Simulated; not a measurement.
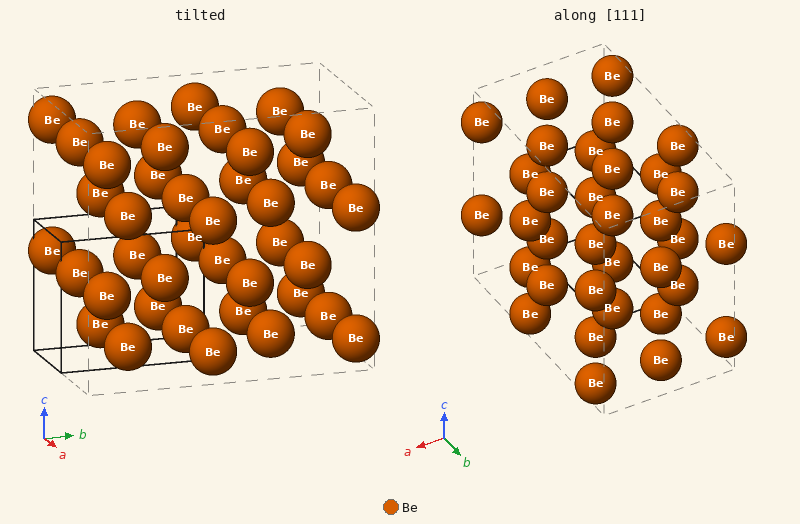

Shown here is a spheres-only view of the crystal, taken slightly off an axis and along [111]. The structure is repeated 2×2×2 times; solid lines mark one conventional unit cell.

Caption:

- The element is beryllium.
- The lattice is base-centred orthorhombic and the space group Cmcm (No. 63).
- The cell holds four atoms.

Starting structure: a measured structure from the Crystallography Open Database. The cell was then strained or its atoms displaced on purpose. It went into a calculation with the program.

At this level of theory the run's own cell isn't at rest (force components up to 1.2 eV/Å), so its distances can differ from those at equilibrium, the more so the softer the solid.

The PBE single point behind this (2 atoms in its input) needed 12 s of wall time on one thread of Arm Neoverse V1, with a peak memory of 0.42 GiB. The host was shared with other jobs. The program was a development build.
